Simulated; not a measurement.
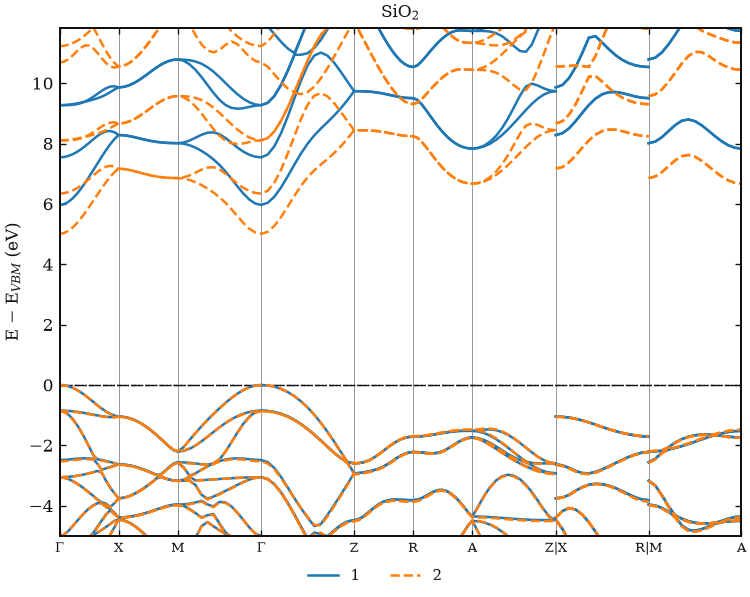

Band structures of rutile-type SiO2, space group P4_2/mnm, 6 atoms in the cell (a = 4.233 Å, c = 2.693 Å (tetragonal axes)), by two methods on the same cell. Each is counted from its own valence-band top.

Which curve is which? The methods: LDA, r2SCAN.

1 is r2SCAN; 2 is LDA. r2SCAN gives a gap of 5.96 eV along the path and LDA gives a gap of 5.01 eV along the path.

Settings. r2SCAN: built-in PAW, no spin polarisation, no spin-orbit coupling, 6×6×10 k mesh, 500 eV cutoff, Fermi-Dirac smearing of 0.05 eV. LDA: built-in PAW, no spin polarisation, no spin-orbit coupling, 6×6×10 k mesh, 420 eV cutoff, Fermi-Dirac smearing of 0.05 eV.

The cell is at −14 GPa in LDA and −10 GPa in r2SCAN. The PAW data sets were made with another functional. LDA, GGA and most meta-GGA functionals understate gaps. The usual form of SiO2 is α-quartz.

Timing: of two timed runs behind this (inputs of 6 atoms), the shorter needed 8.8 s of wall time and the longer 11 s, on 1 to 2 threads of Arm Neoverse V1 or Intel Xeon at 2.3 GHz. The hosts were shared, and the program was a development build.
